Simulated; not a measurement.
Run report: SO2, band-structure calculation

The run: band-structure calculation of SO2 (Aea2, 6 atoms in the cell). Method and program: DFT, r2SCAN, plane waves, PAW, no spin polarisation.

The structure derives from an entry of the Crystallography Open Database. The geometry comes from this level: r2scan-rvv10 (a point of a series of strains). Figures and captions count atoms from 1; the log counts them from 0 in places.

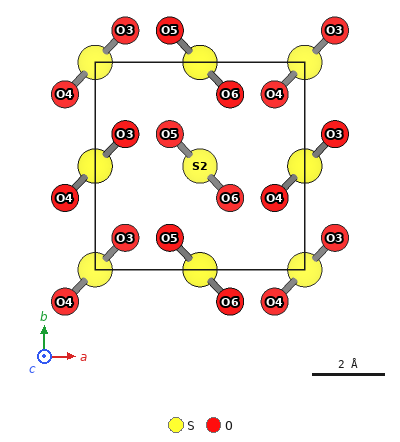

The structure as given in the input (ball-and-stick view of the cell 2 times as large as that of the calculation, set on its symmetry axes, along the c axis; atoms are numbered from 1 in the order of the input). Near neighbours in the crystal (not all of them lie inside the picture): S has 2 O at 1.44 Å; O has 1 S at 1.44 Å.

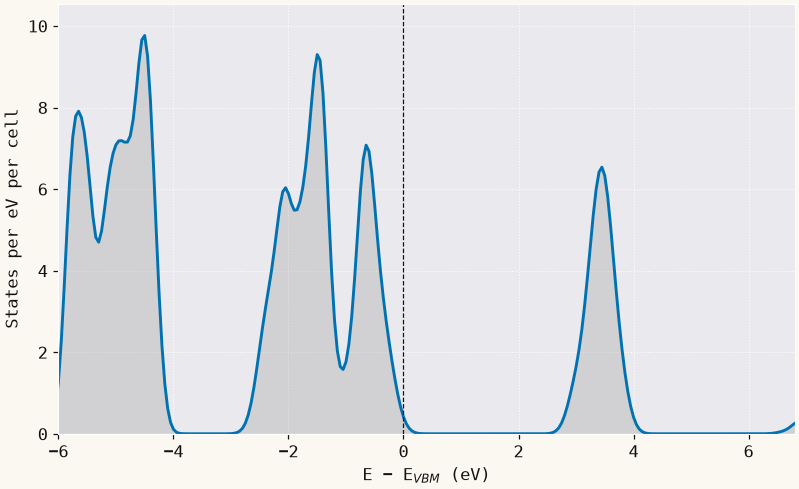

Density of states (the curve is built from the levels of the k mesh with Gaussians 0.3 eV wide, which also blur the band edges), with energies from the valence-band top. There is a gap of 2.81 eV on the k-point mesh. Small ripples come from the finite k-point mesh.

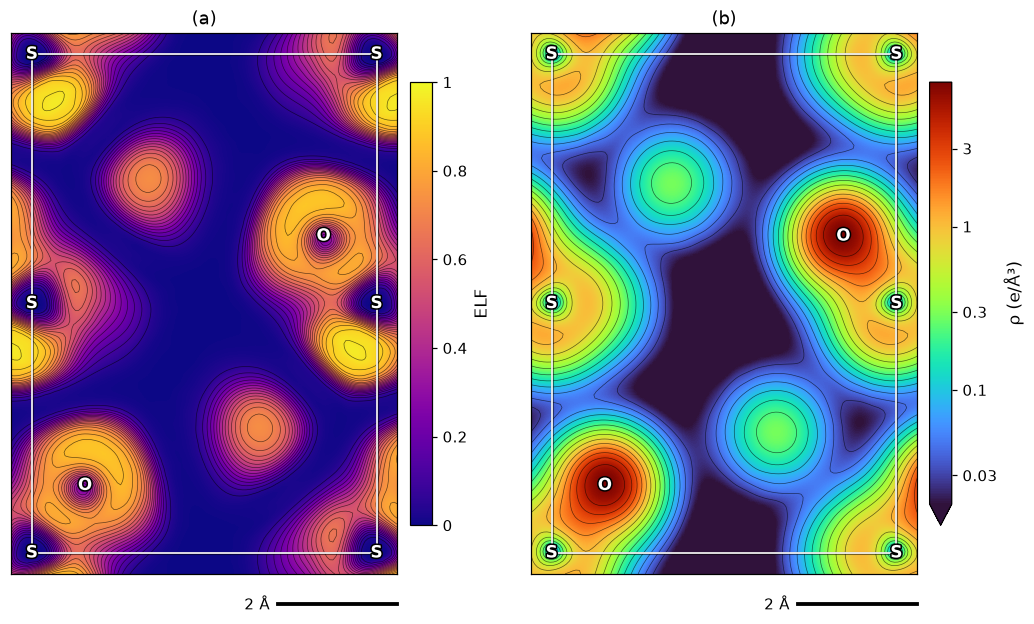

(a) electron localisation function; (b) valence pseudo-density on the (101̄) plane of the conventional cell. S–O (1.44 Å): the density is about 2.4 e/Å³ at the midpoint; the ELF peaks at about 0.80 between the atoms (a polar covalent bond). Away from the nuclei the density in this plane falls to 0.004 e/Å³ at its lowest. The plotted fields are those of the smooth pseudo-waves, so they aren't physical inside the PAW spheres.

The input and output of the run follow.

Input file
```yaml
crystal:
  lattice:
    - [5.8552371304, 0.0, 0.0]
    - [0.0, 2.8948743772, 2.9954586195]
    - [0.0, -2.8948743772, 2.9954586195]
  atoms:
    - { symbol: S, position: [0.0, -0.0060996084, -0.0060996084] }
    - { symbol: S, position: [0.5, 0.4939003916, 0.4939003916] }
    - { symbol: O, position: [0.1438428425, 0.2750052159, 0.9670943925] }
    - { symbol: O, position: [0.8561571575, 0.9670943925, 0.2750052159] }
    - { symbol: O, position: [0.3561571575, 0.7750052159, 0.4670943925] }
    - { symbol: O, position: [0.6438428425, 0.4670943925, 0.7750052159] }
kpoints:
  mp_grid: { grid: [4, 6, 6] }
  band_path:
    path:
      - [0.0, 0.0, 0.0]
      - [0.0, 0.5, 0.5]
      - [0.0, 0.5165075703, 0.4834924297]
      - [0.0, 0.4834924297, -0.4834924297]
      - [0.5, 0.0, 0.0]
      - [0.5, 0.4834924297, -0.4834924297]
      - [0.5, 0.5165075703, 0.4834924297]
      - [0.5, 0.5, 0.5]
      - [0.0, 0.5, 0.0]
      - [0.15, 0.0, 0.0]
    npoints: 1
hamiltonian:
  xc: r2scan
scf:
  occupations: { method: fixed }
  n_extra_bands: 5
output:
  forces: true
  stress: true
  eigenvalues: true
  write_density: true
  write_potential: true
  elf: true
  volumetric_format: npy
```

Launch command:
```bash
dft run input.yaml --threads 4 --pin off --max-ram 4608MiB --backend cpu --events-out ev --progress --plain --runs-dir out
```

The program's output
```
scf.n_extra_bands = 5 over 18 filled bands (N_el = 36.0): the run solves 23 bands
Engine: dft, x86_64-unknown-linux-gnu
Pseudopotentials: kind: paw
Pseudopotential: S, paw, valence charge 6, recommended cutoff 500 eV (meta_gga), S.paw
Pseudopotential: O, paw, valence charge 6, recommended cutoff 500 eV (meta_gga), O.paw
Functional definition: r2SCAN
  parameter k0 = 0.174
  parameter k1 = 0.065
  parameter a1 = 4.9479
  exchange = r2scan_x(k0 = k0, k1 = k1, a1 = a1)
  correlation = r2scan_c
Crystal: 6 atoms, lattice volume = 101.547 Å³
Basis set: ecut = 500 eV, 2569 PW (Γ), exchange–correlation on 180×128×128 points (64 copies of the dense FFT grid, shifted against one another)
Bands: 23, of which v1, the nominal top of the filled ones, is band 18 counted from 1 (17 counted from 0)
Symmetry: 4 space group operations
Space group: Aea2 (ITA 41), of the structure as read, at distance tolerance 4.7e-5 Å
k-points: 39 of 144 (time reversal used)
Non-local potential: S, projectors of the file, l = 0: 2, l = 1: 2, l = 2: 2
Non-local potential: O, projectors of the file, l = 0: 2, l = 1: 2, l = 2: 1
PAW form: soft (Blöchl's): semilocal exchange-correlation on the pseudo side does not see the compensation charge
PAW frozen core: S, regenerated for the run's functional (the file was generated under x = pbe(κ = 0.804, μ = 0.2195149727645171), c = pbe(β = 0.06672455060314922))
PAW frozen core: O, regenerated for the run's functional (the file was generated under x = pbe(κ = 0.804, μ = 0.2195149727645171), c = pbe(β = 0.06672455060314922))
PAW one-centre angular grid: S, 302 points (default); XC on 160 Gauss nodes
PAW one-centre angular grid: O, 302 points (default); XC on 160 Gauss nodes
Initial density: superposition of atomic densities (neutral atoms: chi_scale 0, normalization atom), corrected by the library's trained network
Initial wavefunctions: pseudopotential atomic-orbital guess
Functional: x = r2scan, c = r2scan; τ floored in thin density (d = 2e-4 eV/Å³)
SCF iter   1: F=—  HF=-4081.721964 eV  |F-HF|=—  |Δ(HF+E_count)|=         —  Δρ=7.76e-3  dr2=4.15e-2  dr2_τ=6.22e-1  ethr=1.77e-3  ⟨swp⟩=4.0  Hψ=4227  notcnv=0  defer=117
preconditioner: auto → Resta (q_TF=auto, 2.295 Å⁻¹)  ε∞=3.4  [insulator: Δε(μ)=2.840 eV  Ē_g=14.404 eV  n_scr=20 (ndim 8)  ℏωp=22.1 eV  f_vac=0.116  ε∞_Penn≈3.4]
SCF iter   2: F=—  HF=-4081.780882 eV  |F-HF|=—  |Δ(HF+E_count)|=   5.89e-2  Δρ=4.74e-3  dr2=8.11e-3  dr2_τ=1.45e-3  ethr=1.15e-4  ⟨swp⟩=2.0  Hψ=1912  notcnv=0  defer=117
SCF iter   3: F=—  HF=-4081.776128 eV  |F-HF|=—  |Δ(HF+E_count)|=   4.75e-3  Δρ=1.30e-3  dr2=1.25e-3  dr2_τ=2.71e-4  ethr=2.25e-5  ⟨swp⟩=2.1  Hψ=1421  notcnv=0  defer=117
SCF iter   4: F=—  HF=-4081.775957 eV  |F-HF|=—  |Δ(HF+E_count)|=   1.71e-4  Δρ=3.13e-4  dr2=8.10e-5  dr2_τ=8.09e-6  ethr=3.47e-6  ⟨swp⟩=2.0  Hψ=1475  notcnv=0  defer=117
SCF iter   5: F=—  HF=-4081.775985 eV  |F-HF|=—  |Δ(HF+E_count)|=   2.82e-5  Δρ=1.16e-4  dr2=1.11e-5  dr2_τ=1.35e-6  ethr=2.25e-7  ⟨swp⟩=2.0  Hψ=1516  notcnv=0  defer=117
SCF iter   6: F=—  HF=-4081.775989 eV  |F-HF|=—  |Δ(HF+E_count)|=   4.10e-6  Δρ=2.64e-5  dr2=5.57e-7  dr2_τ=2.80e-8  ethr=3.09e-8  ⟨swp⟩=2.8  Hψ=1572  notcnv=0  defer=117
SCF iter   7: F=-4081.775990 eV  HF=-4081.775990 eV  |F-HF|=1.59e-8  |Δ(HF+E_count)|=   4.87e-7  Δρ=3.11e-6  dr2=1.20e-8  dr2_τ=9.88e-10  ethr=2.78e-10  ⟨swp⟩=15.7  Hψ=7876  notcnv=0
SCF 1 converged in 7 iterations: F = -4081.775990 eV  dr2 = 1.20e-8
  greatest PAW one-centre occupation: 0.903 electrons in one spin orbital (limit 2), on the S atom at site 1 (counted from 0), in its partial waves of l = 0
NSCF: frozen V_eff on 10 k-points
SCF converged after 7 iterations
Free energy (F): -4081.775990 eV
Harris-Foulkes:  -4081.775990 eV  (|F-HF|=1.59e-8)
Internal energy: -4081.775990 eV  (E = F + TS)
E sigma→0 (E₀):  -4081.775990 eV
Fermi energy:    0.416867 eV
--- Per-component energies (eV) ---
  E_band       = -269.211932
  E_kinetic    = 918.686639
  E_local      = -2331.842676  (includes V_loc(G=0)·N_el)
  E_nonlocal   = 247.889750
  E_hartree    = 811.893732
  E_xc         = -470.963872
  E_vxc        = -608.194030  (∫ρ·V_xc dr)
  E_paw        = -1859.347173  (= ΣΔE_a)
  E_vpaw       = -158.941891  (= ΣTr[D̂ρ^β])
  E_aug_tail   = 0.004109  (compensation charges beyond the density's cutoff)
  E_vtau       = 39.397124  (kinetic-family band-sum trace: ∫τ·v_τ [+ j·A + Jᵃ·Aᵃ] dr)
  E_ewald      = -1397.749201
  E_core_change = -0.347297  (= ΣΔE_core)
  E_smearing   = -0.000000  (= −TS)
  E_closure    = -0.000000  (closes the sum)
  Σ components = -4081.775990   (vs F -4081.775990, Δ=0.00e0)
--- Forces (eV/Å), atoms counted from 1 ---
  atom   1  S      0.00000000     0.00000000     0.06255482
  atom   2  S      0.00000000     0.00000000     0.06255482
  atom   3  O     -0.03378408    -0.03610549    -0.03127355
  atom   4  O      0.03378408     0.03610549    -0.03127355
  atom   5  O      0.03378408    -0.03610549    -0.03127355
  atom   6  O     -0.03378408     0.03610549    -0.03127355
  max |Σ_I F_I| component: 1.54e-5 eV/Å
--- Stress (GPa, compression-positive) ---
        0.669646       0.000000       0.000000
        0.000000       0.633718       0.000000
        0.000000       0.000000       0.689094
  P = ⅓ Tr σ = 0.6642 GPa (6.642 kbar)
--- Band table (eV; the first three rows and the last of 39) ---
  k-point 0: bands = ["-22.3566", "-22.0872", "-19.7122", "-19.6260", "-8.6296", "-7.9412", "-5.2707", "-5.0928", "-4.6177", "-4.4700", "-4.2513", "-4.0256", "-2.2692", "-1.3083", "-1.1431", "-0.9208", "-0.8773", "-0.3493", "3.2303", "3.6861", "8.0842", "8.9675", "9.9388"]
  k-point 1: bands = ["-22.3302", "-22.0958", "-19.7099", "-19.6363", "-8.6693", "-8.0990", "-5.2101", "-5.0801", "-4.7090", "-4.5999", "-4.1589", "-3.9439", "-2.1239", "-1.3483", "-1.1543", "-1.0264", "-0.6640", "-0.3100", "3.3543", "3.7117", "8.1481", "9.0161", "9.7601"]
  k-point 2: bands = ["-22.2634", "-22.1268", "-19.7018", "-19.6606", "-8.7193", "-8.4148", "-5.1177", "-5.0652", "-4.7990", "-4.7466", "-4.0369", "-3.8920", "-1.8568", "-1.4693", "-1.1619", "-1.0824", "-0.3898", "-0.2359", "3.6572", "3.8139", "8.3685", "9.1535", "9.2850"]
  k-point 38: bands = ["-22.1466", "-22.1466", "-19.7031", "-19.7031", "-8.9317", "-8.9317", "-5.2670", "-5.2670", "-4.5557", "-4.5557", "-4.1211", "-4.1211", "-1.6559", "-1.6559", "-0.9705", "-0.9705", "0.2453", "0.2453", "4.2157", "4.2157", "8.5106", "8.5106", "9.1228"]
```

File bands.tsv
```
# k_distance	band_0	band_1	band_2	band_3	band_4	band_5	band_6	band_7	band_8	band_9	band_10	band_11	band_12	band_13	band_14	band_15	band_16	band_17	band_18	band_19	band_20	band_21	band_22
# fermi_ev = 0.416867
# lock_threshold_ev = 1e-6
# [0, 0, 0] at k_distance = 0.000000
# [0, 0.5, 0.5] at k_distance = 1.048785
# [0, 0.5165075703, 0.4834924297] at k_distance = 1.084614
# [0, 0.4834924297, -0.4834924297] at k_distance = 2.543131
# [0.5, 0, 0] at k_distance = 3.721737
# [0.5, 0.4834924297, -0.4834924297] at k_distance = 4.771134
# [0.5, 0.5165075703, 0.4834924297] at k_distance = 6.229651
# [0.5, 0.5, 0.5] at k_distance = 6.265480
# [0, 0.5, 0] at k_distance = 7.191383
# [0.15, 0, 0] at k_distance = 7.962956
# levels_relative_to = fermi_ev
# free_energy_ev = -4081.775990
# largest_residual_norms_ev = 6.065e-4 7.442e-4 7.554e-4 9.311e-4 6.425e-4 7.297e-4 4.296e-4 9.532e-4 5.862e-4 5.791e-4 8.997e-4 9.447e-4 4.341e-4 4.298e-4 7.344e-4 4.183e-4 4.611e-4 4.796e-4 4.660e-4 5.592e-4 1.195e-3 1.571e-3 1.545e-3
0.000000	-22.773482	-22.504095	-20.129066	-20.042890	-9.046432	-8.358045	-5.687613	-5.509639	-5.034537	-4.886892	-4.668159	-4.442422	-2.686100	-1.725209	-1.559937	-1.337679	-1.294181	-0.766161	2.813387	3.269256	7.667341	8.550654	9.521904
1.048785	-22.614956	-22.512170	-20.167983	-20.070171	-9.405933	-9.268920	-5.725266	-5.470322	-4.959958	-4.956627	-4.928152	-4.472601	-2.645888	-1.524759	-1.475072	-1.128224	-0.269166	0.000000	3.700106	3.958967	6.619266	8.121993	9.557244
1.084614	-22.614679	-22.512923	-20.167853	-20.070115	-9.405100	-9.267019	-5.726329	-5.472795	-4.973536	-4.939057	-4.924818	-4.473867	-2.643286	-1.527827	-1.475942	-1.130149	-0.271812	-0.002758	3.696899	3.956644	6.627269	8.120708	9.558822
2.543131	-22.614679	-22.512923	-20.167853	-20.070115	-9.405100	-9.267019	-5.726329	-5.472795	-4.973536	-4.939057	-4.924818	-4.473867	-2.643286	-1.527827	-1.475942	-1.130149	-0.271812	-0.002758	3.696899	3.956644	6.627269	8.120708	9.558822
3.721737	-22.643635	-22.643635	-20.081149	-20.081149	-8.742040	-8.742040	-5.646559	-5.646559	-5.027960	-5.027960	-4.252142	-4.252142	-2.233127	-2.233127	-1.828682	-1.828682	-0.814255	-0.814255	3.017811	3.017811	8.767286	8.767286	9.238995
4.771134	-22.563624	-22.563624	-20.119883	-20.119883	-9.346827	-9.346827	-5.683230	-5.683230	-4.975517	-4.975517	-4.536008	-4.536008	-2.072275	-2.072275	-1.386703	-1.386703	-0.174791	-0.174791	3.796423	3.796423	8.095730	8.095730	8.705401
6.229651	-22.563624	-22.563624	-20.119883	-20.119883	-9.346827	-9.346827	-5.683230	-5.683230	-4.975517	-4.975517	-4.536008	-4.536008	-2.072275	-2.072275	-1.386703	-1.386703	-0.174791	-0.174791	3.796423	3.796423	8.095730	8.095730	8.705401
6.265480	-22.563427	-22.563427	-20.119949	-20.119949	-9.348548	-9.348548	-5.683872	-5.683872	-4.972567	-4.972567	-4.537924	-4.537924	-2.072807	-2.072807	-1.387415	-1.387415	-0.171561	-0.171561	3.798790	3.798790	8.093782	8.093782	8.705964
7.191383	-22.602930	-22.602930	-20.102125	-20.102125	-9.069433	-9.069433	-5.497781	-5.497781	-5.214482	-5.214482	-4.357102	-4.357102	-2.054670	-2.054670	-1.549923	-1.549923	-0.650096	-0.650096	3.452842	3.452842	8.332021	8.332021	9.069732
7.962956	-22.759733	-22.519848	-20.123294	-20.046666	-9.015794	-8.405900	-5.705017	-5.460976	-5.183907	-4.848781	-4.510042	-4.445331	-2.636129	-1.783206	-1.709381	-1.386679	-1.181588	-0.747890	2.830534	3.241474	7.812443	8.597748	9.490762
```

File rho_z.tsv
```
# z_ang	rho[e/angstrom^3]
# format = dft-planar-average/11
# lattice	5.855237130	0.000000000	0.000000000
# lattice	0.000000000	2.894874377	2.995458619
# lattice	0.000000000	-2.894874377	2.995458619
# sites	6
# site	16	0.000000000	0.000000000	-0.036542249
# site	16	2.927618565	0.000000000	2.958916370
# site	8	0.842233952	-2.003511224	3.720657978
# site	8	5.013003178	2.003511224	3.720657978
# site	8	2.085384613	0.891363153	3.720657978
# site	8	3.769852518	-0.891363153	3.720657978
0.000000	4.085938e-1
0.130178	3.601665e-1
0.260356	3.046238e-1
0.390535	2.599253e-1
0.520713	2.380256e-1
0.650891	2.419069e-1
0.781069	2.691186e-1
0.911247	3.102470e-1
1.041425	3.512906e-1
1.171604	3.814703e-1
1.301782	3.974676e-1
1.431960	4.063913e-1
1.562138	4.195013e-1
1.692316	4.372860e-1
1.822494	4.475011e-1
1.952673	4.387290e-1
2.082851	4.085938e-1
2.213029	3.601665e-1
2.343207	3.046238e-1
2.473385	2.599253e-1
2.603564	2.380256e-1
2.733742	2.419069e-1
2.863920	2.691186e-1
2.994098	3.102470e-1
3.124276	3.512906e-1
3.254454	3.814703e-1
3.384633	3.974676e-1
3.514811	4.063913e-1
3.644989	4.195013e-1
3.775167	4.372860e-1
3.905345	4.475011e-1
4.035523	4.387290e-1
```

File v_z.tsv
```
# z_ang	v_es[eV]	v_tot[eV]
# format = dft-planar-average/11
# xc	r2scan
# density_cutoff_ev	2000
# datasets	S=:simpson_from_first_knot:soft:shift=0	O=:simpson_from_first_knot:soft:shift=0
# lattice	5.855237130	0.000000000	0.000000000
# lattice	0.000000000	2.894874377	2.995458619
# lattice	0.000000000	-2.894874377	2.995458619
# sites	6
# site	16	0.000000000	0.000000000	-0.036542249
# site	16	2.927618565	0.000000000	2.958916370
# site	8	0.842233952	-2.003511224	3.720657978
# site	8	5.013003178	2.003511224	3.720657978
# site	8	2.085384613	0.891363153	3.720657978
# site	8	3.769852518	-0.891363153	3.720657978
0.000000	2.866442e-1	-8.777625e0
0.130178	7.672367e-1	-7.928114e0
0.260356	1.506585e0	-6.914405e0
0.390535	2.511667e0	-5.713735e0
0.520713	3.447838e0	-4.524243e0
0.650891	3.910701e0	-3.801334e0
0.781069	4.034491e0	-3.710959e0
0.911247	3.922152e0	-4.088219e0
1.041425	3.643475e0	-4.679753e0
1.171604	3.333841e0	-5.408694e0
1.301782	2.777187e0	-6.408067e0
1.431960	1.899493e0	-7.624223e0
1.562138	1.060863e0	-8.637261e0
1.692316	5.239341e-1	-9.187888e0
1.822494	2.773362e-1	-9.314081e0
1.952673	1.494052e-1	-9.230176e0
2.082851	2.866442e-1	-8.777625e0
2.213029	7.672367e-1	-7.928114e0
2.343207	1.506585e0	-6.914405e0
2.473385	2.511667e0	-5.713735e0
2.603564	3.447838e0	-4.524243e0
2.733742	3.910701e0	-3.801334e0
2.863920	4.034491e0	-3.710959e0
2.994098	3.922152e0	-4.088219e0
3.124276	3.643475e0	-4.679753e0
3.254454	3.333841e0	-5.408694e0
3.384633	2.777187e0	-6.408067e0
3.514811	1.899493e0	-7.624223e0
3.644989	1.060863e0	-8.637261e0
3.775167	5.239341e-1	-9.187888e0
3.905345	2.773362e-1	-9.314081e0
4.035523	1.494052e-1	-9.230176e0
```

Results in brief

```csv
quantity,value
outcome,converged
space group (tolerance 0.01 Å),Aea2 (41)
electrons treated,36
free energy,−4081.7760 eV
Fermi energy,0.417 eV
gap on the k-point mesh,2.81 eV
pressure,0.66 GPa
largest force (length of the vector),0.063 eV/Å
hardware,"4 threads of Intel Xeon @ 2.50GHz (Skylake/Cascade Lake), 12 GiB of memory available, shared host"
wall time,9.2 s (CPU time 34 s)
peak memory,0.62 GiB
```
